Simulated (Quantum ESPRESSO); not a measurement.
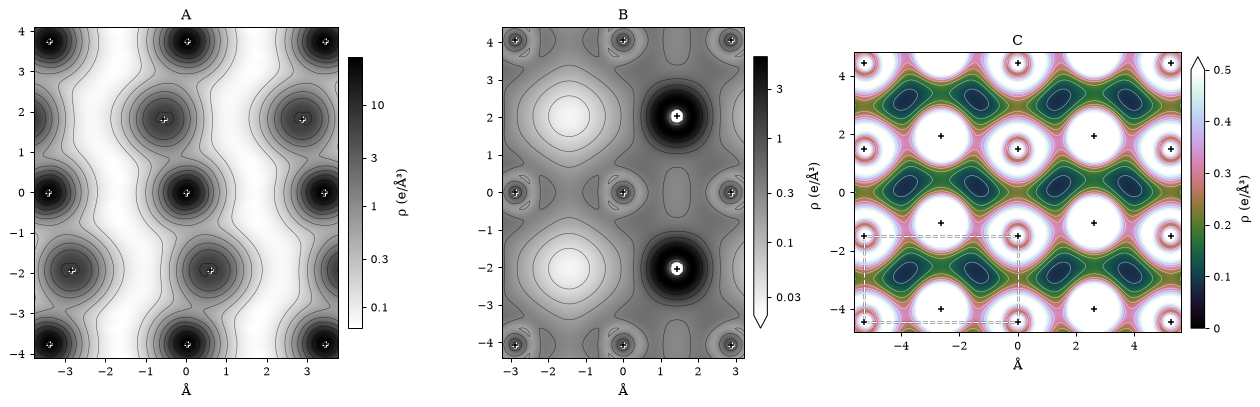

The valence electron density of 3 systems, each on a plane through atoms (crosses mark nuclei in the plane).

Method: Kohn-Sham DFT of a periodic cell, PBE, SSSP 1.3 efficiency PBE in Quantum ESPRESSO 7.5.

System 1: GaAs, the (100) plane of the conventional cell. Space group Imm2; a structure from a database of computed crystals, not necessarily the ambient phase.

```cif
data_structure
_symmetry_space_group_name_H-M 'P 1'
_symmetry_Int_Tables_number 1
_cell_length_a 4.9561
_cell_length_b 5.2634
_cell_length_c 2.9697
_cell_angle_alpha 90.000
_cell_angle_beta 90.000
_cell_angle_gamma 90.000
_cell_volume 77.47
loop_
_atom_site_label
_atom_site_type_symbol
_atom_site_fract_x
_atom_site_fract_y
_atom_site_fract_z
_atom_site_occupancy
As1 As 0.00000 0.00000 0.95242 1
As2 As 0.50000 0.50000 0.45242 1
Ga1 Ga 0.00000 0.50000 0.10206 1
Ga2 Ga 0.50000 0.00000 0.60206 1
```

System 2: Si2W, the (101) plane of the conventional cell. Space group Fm-3m; a structure from a database of computed crystals, not necessarily the ambient phase; a generated structure, not necessarily the stable one; computed pressure about 12 GPa in this cell.

```xyz
12
Lattice="5.7484 0.0000 0.0000 0.0000 5.7484 0.0000 0.0000 0.0000 5.7484" Properties=species:S:1:pos:R:3 pbc="T T T"
Si    1.4371    1.4371    1.4371
Si    4.3113    4.3113    1.4371
Si    4.3113    1.4371    4.3113
Si    1.4371    4.3113    4.3113
Si    4.3113    1.4371    1.4371
Si    1.4371    4.3113    1.4371
Si    1.4371    1.4371    4.3113
Si    4.3113    4.3113    4.3113
W     0.0000    0.0000    0.0000
W     2.8742    2.8742    0.0000
W     2.8742    0.0000    2.8742
W     0.0000    2.8742    2.8742
```

System 3: CuO, the (101) plane of the conventional cell. Space group Cc; not relaxed (largest force 0.8 eV/Å); computed pressure about 5 GPa in this cell.

Match each panel to its system.

Panel A is system 3, CuO: the plane holds Cu and O. Cu–O (1.91 Å): ρ is about 0.68 e/Å³ halfway. Panel B is system 2, Si2W: the plane holds Si and W. Si–W (2.49 Å): the density is about 0.51 e/Å³ at the midpoint. Panel C is system 1, GaAs: the plane holds As and Ga. Ga–As (2.67 Å): ρ is about 0.33 e/Å³ halfway.

Run times: 3 timed runs behind this (PBE single point; inputs of 2 to 4 atoms) took 39 s to 1.9 min of wall time each, on 1 to 2 threads or MPI ranks of Arm Neoverse V1 or Arm Neoverse V2. The hosts were shared, so the times are rough.
